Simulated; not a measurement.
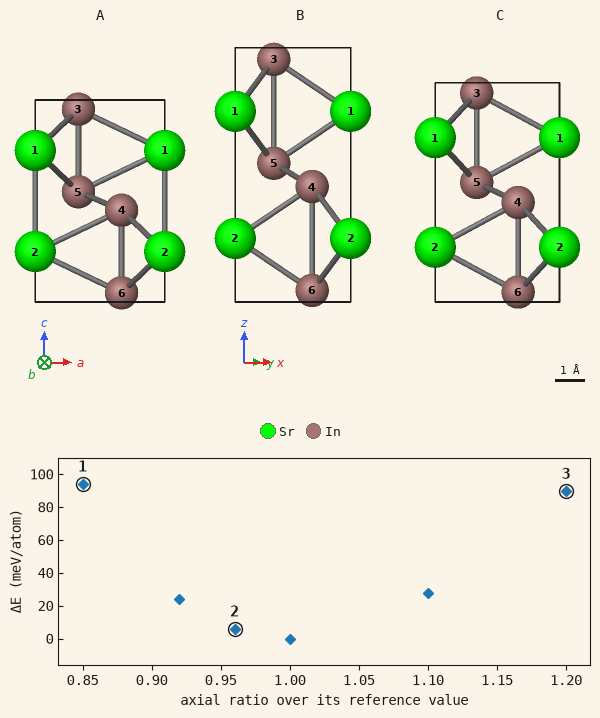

Energy scan for solid SrIn$_{2}$ (P6_3/mmc), in which the ratio of the cell's length along z to its lengths across, counted as 1 for the reference, is changed at fixed volume (a c/a path), with the atoms kept at their fractional coordinates. x, y and z are the Cartesian axes of the input. The frames are shuffled; the numbered points of the plot belong to them. The picture is a ball-and-stick view of the cell of the calculation, seen along the b axis.

Theory: DFT PBEsol, scalar-relativistic, plane waves, PAW. Set-up: plane-wave cutoff 420 eV; k-point mesh 12 × 12 × 8; occupations gaussian; smearing width 0.15 eV; no spin polarisation. Energies (free energies at the smearing named) are counted from the relaxed crystal.

Match the frames to the points.

Answer. Point 1 is frame A (the relative ratio 0.85, 94.0 meV/atom); 2 is frame C (the relative ratio 0.96, 5.9 meV/atom); 3 is frame B (the relative ratio 1.20, 89.5 meV/atom). Of the computed points the lowest is at the relative ratio 1.00, 0.0 meV/atom. The end points stand at 94.0 meV/atom (0.85) and 89.5 meV/atom (1.20). The distortion keeps the space group P6_3/mmc. At the relative ratio 1.20 the cell of the drawing goes a 4.997 → 4.702 Å, b 4.997 → 4.702 Å, c 7.951 → 8.978 Å.

Timing: 6 of the runs behind this (PBEsol single point; inputs of 6 atoms) needed 30 to 44 s of wall time each (median 35 s), on one thread of Arm Neoverse V2. Launch command: `dft run input.yaml --threads 1 --pin off --max-ram 2560MiB --backend cpu --events-out ev --progress --plain --runs-dir out`. The hosts were shared with other jobs. The program was a development build.
